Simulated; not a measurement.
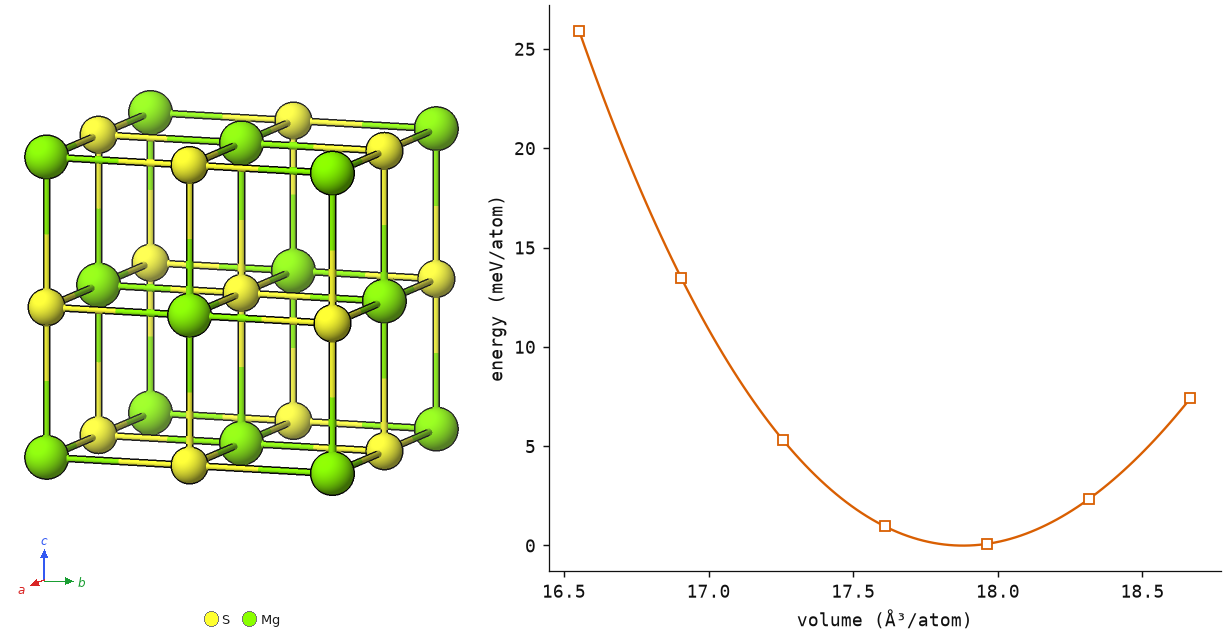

The picture above shows the energy against volume for MgS, space group Fm-3m (No. 225). The conventional cell is drawn beside the plot.

The given structure:
```yaml
crystal:
  lattice:
    - [0.00000, 2.60165, 2.60165]
    - [2.60165, 0.00000, 2.60165]
    - [2.60165, 2.60165, 0.00000]
  atoms:
    - { symbol: S, position: [0.50000, 0.50000, 0.50000] }
    - { symbol: Mg, position: [0.00000, 0.00000, 0.00000] }
```

Computed with an electronic-structure code: plane-wave DFT, no spin polarisation; energies at scaled volumes of the given cell, shape and fractions fixed, counted from the fit's minimum, third-order Birch-Murnaghan fit. Level: PBE.

k mesh 9×9×9; occupations Fermi–Dirac; smearing width 0.05 eV; potentials built-in PAW; wave cutoff 420 eV; density cutoff 1680 eV.

From this curve and the settings, what does the calculation give for the pressure at the same points?

The pressure falls from 6.67 GPa at volume 16.55 Å³/atom to −2.92 GPa at 18.67 Å³/atom, and changes sign near 17.88 Å³/atom.

| volume (Å³/atom) | pressure (GPa) |
| --- | --- |
| 16.55 | 6.67 |
| 16.91 | 4.65 |
| 17.26 | 2.82 |
| 17.61 | 1.16 |
| 17.96 | −0.34 |
| 18.31 | −1.69 |
| 18.67 | −2.92 |

Timing: the PBE equation of state behind this (2 atoms in its input) needed 4.4 s of wall time on 2 threads of Arm Neoverse V1. The host was shared, so the time is rough. The program was a development build.
